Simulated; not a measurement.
## Run report: CdTe, geometry relaxation (part 1 of 3)

- system: CdTe (slab, 10 atoms in the cell)
- method: DFT PBE, scalar-relativistic, plane waves, PAW, no spin polarisation

The structure derives from a Materials Project entry. It belongs to a series of runs on one base structure; here: (1 1 0) slab, atoms relaxed. Figures and captions count atoms from 1; the log counts them from 0 in places.

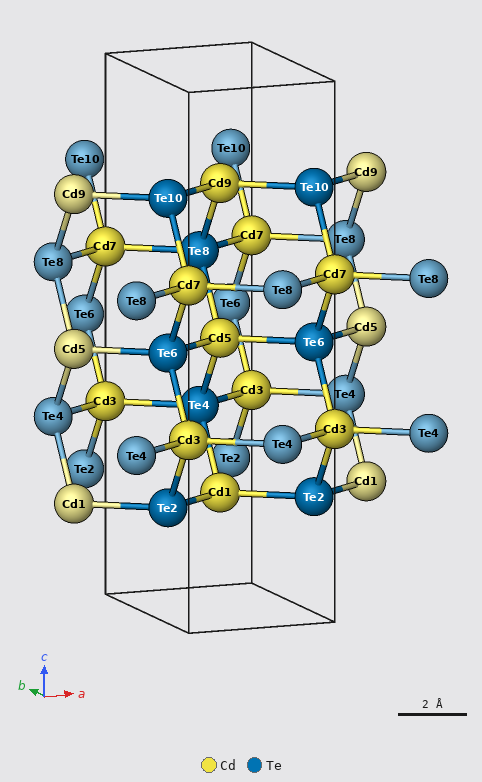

**Figure 1.** The starting structure (ball-and-stick view of the cell of the calculation, with the vacuum cut short, seen slightly off an axis; neighbours outside the cell are drawn fainter; atoms are numbered from 1 in the order of the input).

### Results in brief

| quantity | value |
| --- | --- |
| outcome | converged |
| electrons treated | 180 |
| free energy | −76175.9037 eV |
| vacuum level above the Fermi level, top face | 4.66 eV |
| vacuum level above the Fermi level, bottom face | 4.66 eV |
| Fermi energy | 1.037 eV |
| gap on the k-point mesh | 1.25 eV |
| final volume | 754.74 Å³ |
| vacuum level above the Fermi level (upper face) | 4.66 eV |
| largest force (length of the vector) at the end | 0.020 eV/Å |
| hardware | 4 threads of Intel Xeon (Granite Rapids), 192 GiB of memory available, shared host |
| wall time | 1.8 min (CPU time 7.1 min) |
| peak memory | 2.4 GiB |

### Remarks

The program warns: the exchange-correlation potential is rough where the density is thin.

### Input
```yaml
crystal:
  lattice:
    - [4.6805252842, 0.0, 0.0]
    - [0.0, 6.619262336, 0.0]
    - [0.0, 0.0, 24.3610505685]
  atoms:
    - { symbol: Cd, position: [0.5, 0.5, 0.307868496] }
    - { symbol: Te, position: [0.0, 0.25, 0.307868496] }
    - { symbol: Cd, position: [0.0, 0.0, 0.403934248] }
    - { symbol: Te, position: [0.5, 0.75, 0.403934248] }
    - { symbol: Cd, position: [0.5, 0.5, 0.5] }
    - { symbol: Te, position: [0.0, 0.25, 0.5] }
    - { symbol: Cd, position: [0.0, 0.0, 0.596065752] }
    - { symbol: Te, position: [0.5, 0.75, 0.596065752] }
    - { symbol: Cd, position: [0.5, 0.5, 0.692131504] }
    - { symbol: Te, position: [0.0, 0.25, 0.692131504] }
basis:
  ecutwfc: 420
kpoints:
  mp_grid: { grid: [8, 5, 1] }
hamiltonian:
  xc: pbe
scf:
  occupations: { method: gaussian, width: 0.05 }
output:
  forces: true
  eigenvalues: true
  write_density: true
  write_potential: true
  elf: true
  volumetric_format: npy
relax:
  adjacent_minimum: "off"
  f_tol: 0.02
  max_steps: 60
efield:
  axis: 3
  dipole_correction: true
  ramp_width: 0.04
```

Launched with:
```bash
dft run input.yaml --threads 4 --pin off --max-ram 8192MiB --backend cpu --events-out ev --progress --plain --runs-dir out
```

### Log
```
Engine: dft, x86_64-unknown-linux-gnu
Pseudopotentials: kind: paw
Pseudopotential: Cd, paw, valence charge 20, recommended cutoff 420 eV (normal), Cd.paw
Pseudopotential: Te, paw, valence charge 16, recommended cutoff 420 eV (normal), Te.paw
Functional definition: PBE
  parameter kappa = 0.804
  parameter beta = 0.06672455060314922
  exchange = pbe_x(kappa = kappa, mu = beta*pi^2/3)
  correlation = pbe_c(beta = beta)
Crystal: 10 atoms, lattice volume = 754.745 Å³
Basis set: ecut = 420 eV, 14717 PW (Γ), exchange–correlation on 64×90×360 points (8 copies of the dense FFT grid, shifted against one another)
Bands: 108, of which v1, the nominal top of the filled ones, is band 90 counted from 1 (89 counted from 0)
Symmetry: 2 space group operations
k-points: 15 of 40 (time reversal used)
Non-local potential: Cd, projectors of the file, l = 0: 3, l = 1: 2, l = 2: 2, l = 3: 1
Non-local potential: Te, projectors of the file, l = 0: 2, l = 1: 2, l = 2: 2, l = 3: 2
PAW form: soft (Blöchl's): semilocal exchange-correlation on the pseudo side does not see the compensation charge
PAW one-centre angular grid: Cd, 590 points (default); XC on 64 Gauss nodes
PAW one-centre angular grid: Te, 590 points (default); XC on 64 Gauss nodes
Initial density: superposition of atomic densities (neutral atoms: chi_scale 0, normalization atom), corrected by the library's trained network
Initial wavefunctions: pseudopotential atomic-orbital guess
Functional: x = pbe(κ = 0.804, μ = 0.2195149727645171), c = pbe(β = 0.06672455060314922)
SCF iter   1: F=—  HF=-76175.053821 eV  |F-HF|=—  |Δ(HF+E_count)|=         —  Δρ=1.03e-3  dr2=3.18e-2  ethr=1.77e-3  p=0.000 e·Å  D=1.33e-13 V/Å  ΔV_dip=-0.00 eV  dr2_dipole=7.35e-7  V_vac-E_F(+/−)=4.62/4.62 eV  ⟨swp⟩=9.5  Hψ=7450  notcnv=0  defer=64
efield: sawtooth ramp at fractional position 0.9800 (placed from the atoms, in the widest stretch of the axis that holds none; the zero of the levels goes with the place), width 0.0400; the density the first Hamiltonian is built on has a dipole p = 0.000 e·Å; the dipole correction subtracts the counter field D = 1.33e-13 V/Å, which shifts the + side's vacuum level by -0.00 eV against the − side's; the planar-averaged density in the ramp window peaks in size at 1.4e-5 e/Å³
preconditioner: auto → Resta (q_TF=auto, 2.149 Å⁻¹)  ε∞=2.5  [insulator: Δε(μ)=0.678 eV  Ē_g=10.466 eV  σ=0.050 eV  W_gap=1.00  n_scr=130 (ndim 8)  ℏωp=12.8 eV  f_vac=0.535  D(μ)=0.00/eV (n_scr^D=0)  ε∞_Penn≈2.5  vacuum switching on, ρ_ref=7.9e-3 e/Å³]
SCF iter   2: F=—  HF=-76175.053045 eV  |F-HF|=—  |Δ(HF+E_count)|=   7.76e-4  Δρ=5.00e-4  dr2=6.90e-3  ethr=1.76e-5  p=-0.001 e·Å  D=-1.33e-4 V/Å  ΔV_dip=0.00 eV  dr2_dipole=2.53e-6  V_vac-E_F(+/−)=4.68/4.68 eV  ⟨swp⟩=2.1  Hψ=2338  notcnv=0  defer=165
SCF iter   3: F=—  HF=-76175.053059 eV  |F-HF|=—  |Δ(HF+E_count)|=   1.36e-5  Δρ=2.57e-4  dr2=1.19e-3  ethr=3.83e-6  p=0.000 e·Å  D=1.02e-4 V/Å  ΔV_dip=-0.00 eV  dr2_dipole=1.87e-6  V_vac-E_F(+/−)=4.62/4.63 eV  ⟨swp⟩=2.0  Hψ=1676  notcnv=0  defer=165
SCF iter   4: F=—  HF=-76175.053492 eV  |F-HF|=—  |Δ(HF+E_count)|=   4.33e-4  Δρ=9.15e-5  dr2=8.07e-5  ethr=6.62e-7  p=-0.001 e·Å  D=-1.38e-4 V/Å  ΔV_dip=0.00 eV  dr2_dipole=3.10e-6  V_vac-E_F(+/−)=4.62/4.62 eV  ⟨swp⟩=2.0  Hψ=2145  notcnv=0  defer=165
SCF iter   5: F=—  HF=-76175.053566 eV  |F-HF|=—  |Δ(HF+E_count)|=   7.43e-5  Δρ=3.71e-5  dr2=2.82e-5  ethr=4.49e-8  p=0.001 e·Å  D=2.49e-4 V/Å  ΔV_dip=-0.01 eV  dr2_dipole=1.02e-5  V_vac-E_F(+/−)=4.61/4.62 eV  ⟨swp⟩=2.0  Hψ=2108  notcnv=0  defer=166
SCF iter   6: F=—  HF=-76175.053587 eV  |F-HF|=—  |Δ(HF+E_count)|=   2.07e-5  Δρ=1.82e-5  dr2=2.74e-5  ethr=5.56e-9  p=-0.001 e·Å  D=-3.41e-4 V/Å  ΔV_dip=0.01 eV  dr2_dipole=1.90e-5  V_vac-E_F(+/−)=4.62/4.61 eV  ⟨swp⟩=21.0  Hψ=16390  notcnv=0
iter 7 did not close the SCF: its close was put off until two iterations running show no level that it waits for move by more than its bar (scf_convergence_deferred on its scf_iter line)
SCF iter   7: F=-76175.053585 eV  HF=-76175.053584 eV  |F-HF|=4.95e-7  |Δ(HF+E_count)|=   2.46e-6  Δρ=8.13e-6  dr2=1.10e-6  ethr=5.56e-9  p=-0.000 e·Å  D=-4.40e-5 V/Å  ΔV_dip=0.00 eV  dr2_dipole=3.10e-7  V_vac-E_F(+/−)=4.62/4.61 eV  ⟨swp⟩=12.3  Hψ=11558  notcnv=0
SCF iter   8: F=-76175.053585 eV  HF=-76175.053585 eV  |F-HF|=1.17e-7  |Δ(HF+E_count)|=   1.20e-6  Δρ=3.25e-6  dr2=1.16e-7  ethr=6.12e-10  p=-0.000 e·Å  D=-7.80e-6 V/Å  ΔV_dip=0.00 eV  dr2_dipole=1.04e-8  V_vac-E_F(+/−)=4.62/4.61 eV  ⟨swp⟩=10.5  Hψ=11010  notcnv=0
SCF 1 converged in 8 iterations: F = -76175.053585 eV  dr2 = 1.16e-7
  greatest PAW one-centre occupation: 1.000 electrons in one spin orbital (limit 2), on the Cd atom at site 2 (counted from 0), in its partial waves of l = 0
relax step   1: F+E_penalty+E_count = -76175.05358538 eV  Δ(F+E_penalty+E_count) = +0.000e0 eV  max|allowed force component| = 7.388e-1 eV/Å  Δτ_max = 0.0000 Å  (8 SCF iters, dr2 threshold 1.00e-5 eV, accepted)
Initial density: handed on by an earlier stage of this run
Initial wavefunctions: those handed on with the density
iter 1 solved again at ethr=5.35e-5 eV; its pass at ethr=3.10e-3 eV (dr2=9.63e-2 eV) is discarded
SCF iter   1: F=—  HF=-76175.543110 eV  |F-HF|=—  |Δ(HF+E_count)|=         —  Δρ=2.54e-3  dr2=9.07e-2  ethr=5.35e-5  p=-0.000 e·Å  D=-7.80e-6 V/Å  ΔV_dip=0.00 eV  dr2_dipole=1.44e-8  V_vac-E_F(+/−)=4.52/4.52 eV  ⟨swp⟩=1.7  Hψ=5915  notcnv=0  defer=164
efield: sawtooth ramp at fractional position 0.9800 (handed on by an earlier solve), width 0.0400; the density the first Hamiltonian is built on has a dipole p = -0.000 e·Å; the dipole correction subtracts the counter field D = -7.80e-6 V/Å, which shifts the + side's vacuum level by +0.00 eV against the − side's; the planar-averaged density in the ramp window peaks in size at 4.4e-6 e/Å³
preconditioner: auto → Resta (q_TF=auto, 2.149 Å⁻¹)  ε∞=2.5  [insulator: Δε(μ)=0.973 eV  Ē_g=10.514 eV  σ=0.050 eV  W_gap=1.00  n_scr=130 (ndim 8)  ℏωp=12.8 eV  f_vac=0.534  D(μ)=0.00/eV (n_scr^D=0)  ε∞_Penn≈2.5  vacuum switching on, ρ_ref=8.0e-3 e/Å³]
SCF iter   2: F=—  HF=-76175.529187 eV  |F-HF|=—  |Δ(HF+E_count)|=   1.39e-2  Δρ=1.37e-3  dr2=1.57e-2  ethr=5.04e-5  p=0.000 e·Å  D=1.04e-5 V/Å  ΔV_dip=-0.00 eV  dr2_dipole=9.03e-9  V_vac-E_F(+/−)=4.63/4.63 eV  ⟨swp⟩=2.0  Hψ=1764  notcnv=0  defer=164
SCF iter   3: F=—  HF=-76175.529281 eV  |F-HF|=—  |Δ(HF+E_count)|=   9.35e-5  Δρ=4.51e-4  dr2=4.36e-3  ethr=8.70e-6  p=-0.000 e·Å  D=-1.90e-5 V/Å  ΔV_dip=0.00 eV  dr2_dipole=6.52e-8  V_vac-E_F(+/−)=4.63/4.63 eV  ⟨swp⟩=2.0  Hψ=2113  notcnv=0  defer=164
SCF iter   4: F=—  HF=-76175.529087 eV  |F-HF|=—  |Δ(HF+E_count)|=   1.94e-4  Δρ=1.51e-4  dr2=5.09e-4  ethr=2.42e-6  p=0.000 e·Å  D=2.25e-5 V/Å  ΔV_dip=-0.00 eV  dr2_dipole=5.65e-8  V_vac-E_F(+/−)=4.68/4.68 eV  ⟨swp⟩=2.0  Hψ=1729  notcnv=0  defer=167
SCF iter   5: F=-76175.529120 eV  HF=-76175.529105 eV  |F-HF|=1.54e-5  |Δ(HF+E_count)|=   1.77e-5  Δρ=5.47e-5  dr2=2.58e-5  ethr=1.90e-8  p=-0.000 e·Å  D=-1.42e-5 V/Å  ΔV_dip=0.00 eV  dr2_dipole=3.73e-8  V_vac-E_F(+/−)=4.67/4.67 eV  ⟨swp⟩=18.5  Hψ=14849  notcnv=0
SCF 2 converged in 5 iterations: F = -76175.529120 eV  dr2 = 2.58e-5
  greatest PAW one-centre occupation: 1.000 electrons in one spin orbital (limit 2), on the Cd atom at site 0 (counted from 0), in its partial waves of l = 0
relax step   2: F+E_penalty+E_count = -76175.52912019 eV  Δ(F+E_penalty+E_count) = -4.755e-1 eV  max|allowed force component| = 5.297e-1 eV/Å  Δτ_max = 0.1948 Å  (5 SCF iters, dr2 threshold 3.41e-5 eV, accepted)
SCF iter   1: F=—  HF=-76175.786886 eV  |F-HF|=—  |Δ(HF+E_count)|=         —  Δρ=2.22e-3  dr2=5.08e-2  ethr=4.36e-4  p=-0.000 e·Å  D=-1.42e-5 V/Å  ΔV_dip=0.00 eV  dr2_dipole=5.01e-8  V_vac-E_F(+/−)=4.59/4.59 eV  ⟨swp⟩=5.4  Hψ=3999  notcnv=0  defer=153
efield: sawtooth ramp at fractional position 0.9800 (handed on by an earlier solve), width 0.0400; the density the first Hamiltonian is built on has a dipole p = -0.000 e·Å; the dipole correction subtracts the counter field D = -1.42e-5 V/Å, which shifts the + side's vacuum level by +0.00 eV against the − side's; the planar-averaged density in the ramp window peaks in size at 1.4e-6 e/Å³
preconditioner: auto → Resta (q_TF=auto, 2.149 Å⁻¹)  ε∞=2.5  [insulator: Δε(μ)=1.134 eV  Ē_g=10.548 eV  σ=0.050 eV  W_gap=1.00  n_scr=130 (ndim 8)  ℏωp=12.8 eV  f_vac=0.536  D(μ)=0.00/eV (n_scr^D=0)  ε∞_Penn≈2.5  vacuum switching on, ρ_ref=8.1e-3 e/Å³]
SCF iter   2: F=—  HF=-76175.782576 eV  |F-HF|=—  |Δ(HF+E_count)|=   4.31e-3  Δρ=1.22e-3  dr2=1.12e-2  ethr=2.82e-5  p=0.000 e·Å  D=2.01e-5 V/Å  ΔV_dip=-0.00 eV  dr2_dipole=2.88e-8  V_vac-E_F(+/−)=4.64/4.64 eV  ⟨swp⟩=2.0  Hψ=2148  notcnv=0  defer=168
SCF iter   3: F=—  HF=-76175.783637 eV  |F-HF|=—  |Δ(HF+E_count)|=   1.06e-3  Δρ=2.61e-4  dr2=8.03e-4  ethr=6.22e-6  p=-0.000 e·Å  D=-5.46e-5 V/Å  ΔV_dip=0.00 eV  dr2_dipole=4.97e-7  V_vac-E_F(+/−)=4.67/4.67 eV  ⟨swp⟩=2.0  Hψ=2081  notcnv=0  defer=168
SCF iter   4: F=—  HF=-76175.783755 eV  |F-HF|=—  |Δ(HF+E_count)|=   1.19e-4  Δρ=7.45e-5  dr2=1.06e-4  ethr=4.46e-7  p=0.000 e·Å  D=1.05e-4 V/Å  ΔV_dip=-0.00 eV  dr2_dipole=1.35e-6  V_vac-E_F(+/−)=4.68/4.69 eV  ⟨swp⟩=2.0  Hψ=2277  notcnv=0  defer=168
SCF iter   5: F=—  HF=-76175.783767 eV  |F-HF|=—  |Δ(HF+E_count)|=   1.15e-5  Δρ=3.43e-5  dr2=3.51e-5  ethr=5.88e-8  p=-0.000 e·Å  D=-1.01e-4 V/Å  ΔV_dip=0.00 eV  dr2_dipole=1.53e-6  V_vac-E_F(+/−)=4.68/4.68 eV  ⟨swp⟩=2.0  Hψ=2277  notcnv=0  defer=168
SCF iter   6: F=-76175.783768 eV  HF=-76175.783768 eV  |F-HF|=3.34e-7  |Δ(HF+E_count)|=   1.24e-6  Δρ=1.62e-5  dr2=2.63e-6  ethr=9.74e-9  p=0.000 e·Å  D=6.35e-5 V/Å  ΔV_dip=-0.00 eV  dr2_dipole=4.50e-7  V_vac-E_F(+/−)=4.68/4.68 eV  ⟨swp⟩=19.0  Hψ=15004  notcnv=0
SCF 3 converged in 6 iterations: F = -76175.783768 eV  dr2 = 2.63e-6
  Residual-converged pass: ⟨swp⟩=1.1  Hψ=1682  notcnv=0  max |occ|·‖R‖ = 7.1e-9 eV (tolerance 1.0e-8 eV)  dr2=2.63e-6  dr2_onsite=1.33e-7  max |Δocc| = 7.1e-70
  greatest PAW one-centre occupation: 1.000 electrons in one spin orbital (limit 2), on the Cd atom at site 8 (counted from 0), in its partial waves of l = 0
relax step   3: F+E_penalty+E_count = -76175.78376787 eV  Δ(F+E_penalty+E_count) = -2.546e-1 eV  max|allowed force component| = 3.217e-1 eV/Å  Δτ_max = 0.1950 Å  (6 SCF iters, dr2 threshold 1.75e-5 eV, accepted)
```
